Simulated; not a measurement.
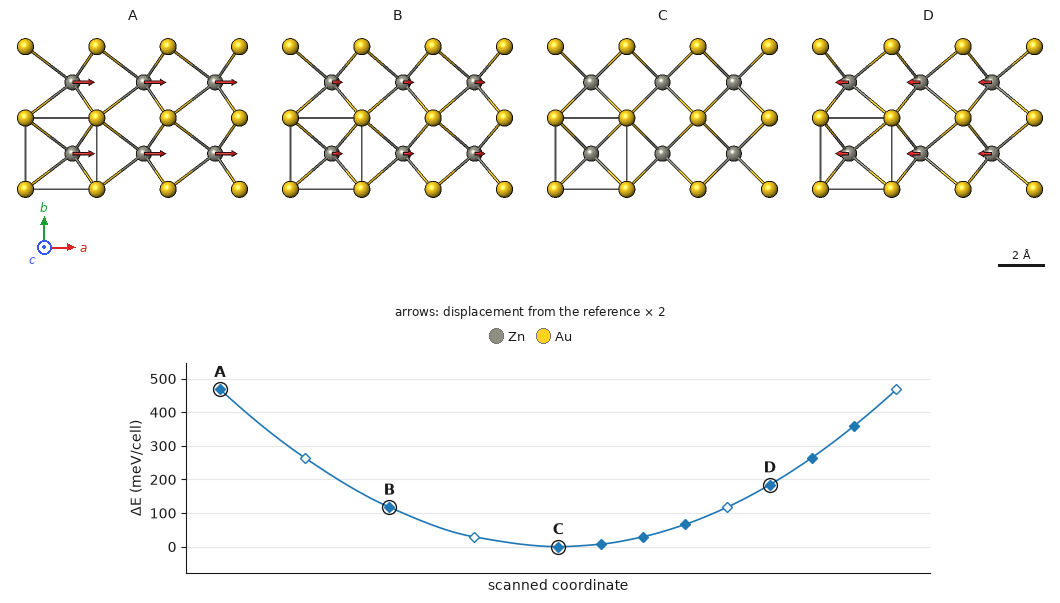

Frames of a one-coordinate scan of crystalline ZnAu (Pm-3m). Hollow markers are points alike by symmetry, not computed again. The picture is a ball-and-stick view of the cell of the calculation, repeated 3 × 2 × 3 with one cell outlined, seen along the c axis. Red arrows: displacements from the reference.

Level of theory: DFT PBE, scalar-relativistic, plane waves, PAW. Settings: plane-wave cutoff 420 eV; k-point mesh 16 × 16 × 16; occupations gaussian; smearing width 0.15 eV; no spin polarisation. Energies (free energies at the smearing named) are counted from the cell as listed in its source, which wasn't relaxed.

What is being scanned?

Answer. The whole Zn sublattice is shifted rigidly, towards the nearest copy of atom 1 (Zn) at 3.147 Å, all else fixed. In the frames the displacement is −0.50 Å (A), −0.25 Å (B), 0.00 Å (C), 0.3125 Å (D). Of the computed points the lowest is at the displacement 0.00 Å, 0 meV/cell. At the ends of the scan the energy is 468 meV/cell (−0.50 Å) and 468 meV/cell (0.50 Å). A fit over the points gives a curvature at zero of about 3.8 eV/Å² per cell. The well is symmetric. At the highest point the shortest interatomic distance is 2.47 Å, against 2.73 Å in the reference. The distortion takes the space group from Pm-3m to P4mm.

Timing: 9 of the runs behind this (PBE single point; inputs of 2 atoms) needed 4.5 to 34 s of wall time each (median 24 s), on one thread of Arm Neoverse V1 or Arm Neoverse V2. Launch command: `dft run input.yaml --threads 1 --pin off --max-ram 2560MiB --backend cpu --events-out ev --progress --plain --runs-dir out`. The hosts were shared with other jobs. The program was a development build.
